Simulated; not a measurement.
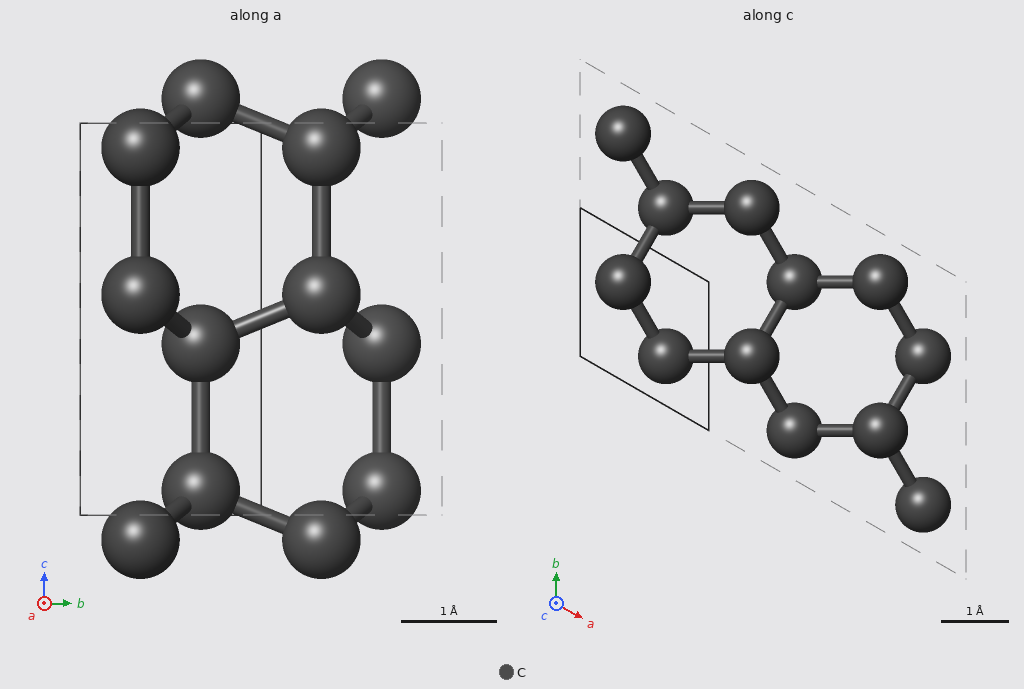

Drawn in the ball-and-stick manner and seen along the a axis and along the c axis. A block of 3×2×1 cells is shown, with one conventional unit cell in solid outline.

C, space group P6_3/mmc (No. 194), a = 2.22 Å, b = 2.22 Å, c = 4.17 Å, α = 90.00°, β = 90.00°, γ = 120.00°.

The calculation used DFT r2SCAN, scalar-relativistic, plane waves, PAW, with wavefunction cutoff 500 eV, a 12×12×6 sampling of the Brillouin zone, Gaussian smearing of 0.05 eV, no spin polarisation.

What is the band gap, if any?

Answer. A semiconductor at this level, with a gap of 2.00 eV on the k-mesh (the true edges may lie between mesh points, so the gap can be somewhat smaller).

What is the pressure at this volume?

Answer. The computed pressure is 176.8 GPa (compressed: it would expand). The stress isn't hydrostatic: its largest component is 259.3 GPa in size.

Starting structure: an entry, possibly a prediction, of the Crystallography Open Database. The cell was then strained or its atoms displaced on purpose. It was the input of a calculation with the program.

At this level of theory the run's own cell isn't at rest (compressed, at 177 GPa and forces up to 1.5 eV/Å), so its distances can differ from those at equilibrium, the more so the softer the solid.

The r2SCAN single point behind this (4 atoms in its input) took 2.8 s (wall time) on one thread of Arm Neoverse V1, with a peak memory of 0.31 GiB. The command was `dft run input.yaml --threads 1 --pin off --max-ram 2560MiB --backend cpu --events-out ev --progress --plain --runs-dir out`. The host was shared, and the program was a development build.
